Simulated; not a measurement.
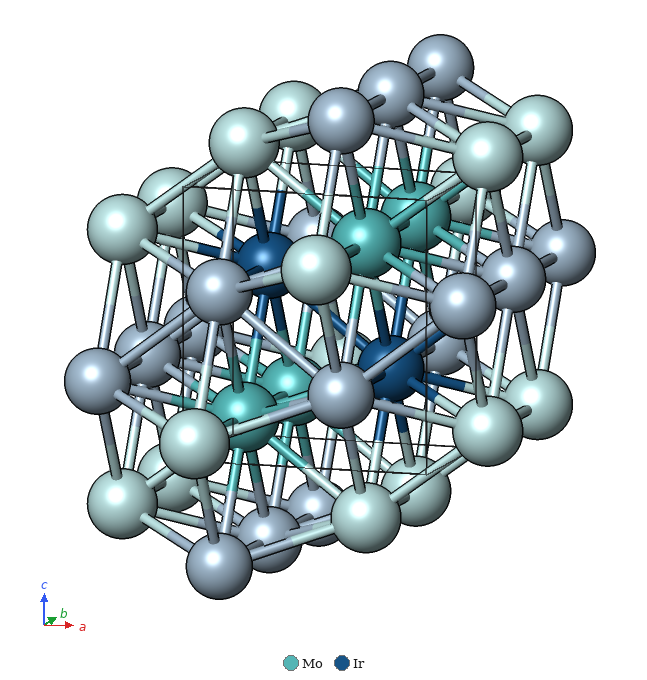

View slightly off an axis, drawn as a ball-and-stick model. One conventional unit cell is framed, with atoms on its boundary repeated. Bonds that leave the box are completed with the atoms at their other ends, in fainter colours. Cell: a = 4.46 Å, b = 2.77 Å, c = 4.84 Å, α = 90.00°, β = 90.00°, γ = 90.00°.

The structure was taken from a structure as deposited in the Crystallography Open Database. Earlier steps of the study may have refined or changed the cell and positions. A calculation with the program used it as input.

What can be read from this drawing?

Answer. Formula: MoIr. Space group Pmma (No. 51), lattice primitive orthorhombic. It has 4 atoms to the cell (2 Mo, 2 Ir). The Mo atoms are each bonded to eight Ir and four Mo in an anticuboctahedral arrangement (about 2.7 to 2.8 Å to Ir, 2.8 Å to Mo). Ir is coordinated by eight Mo and four Ir in an anticuboctahedral arrangement (about 2.7 to 2.8 Å to Mo, 2.8 Å to Ir). The bonds build a three-dimensional framework.

Computational set-up: unnamed code, DFT PBE, scalar-relativistic, plane waves, PAW, a kinetic-energy cutoff of 420 eV, the zone sampled with 10×16×10 points, Gaussian smearing of 0.1 eV, no spin polarisation.

What does the calculation say: metal or gapped?

Answer. No gap: in this calculation bands cross the Fermi level.

Predict the Bader charges.

Answer. Mo +0.80 e; Ir -0.80 e.

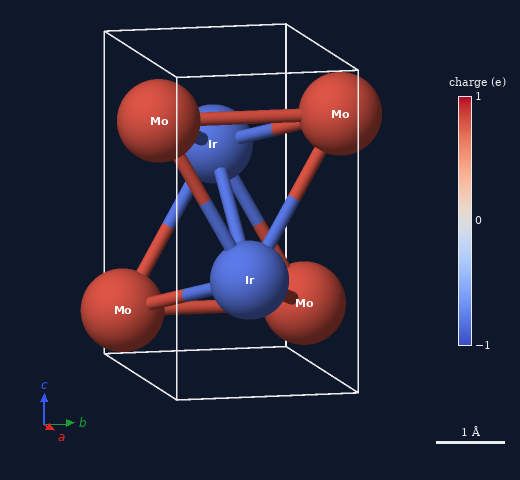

The atoms coloured by those charges. The run's cell of 4 atoms is drawn.

Does the calculation find this structure at rest?

Answer. Yes. All forces vanish to within 0.01 eV/Å. The pressure is 0.0 GPa, close to zero.

Timing: a run of the PBE single point behind this (4 atoms in its input) took 5.8 min on one thread of Intel Xeon at 2.5 GHz (Skylake/Cascade Lake), with a peak memory of 1.3 GiB. Launch command: `dft run input.yaml --threads 1 --pin off --max-ram 2560MiB --backend cpu --events-out ev --progress --plain --runs-dir out`. The host was shared, so the time is rough. The program was a development build.
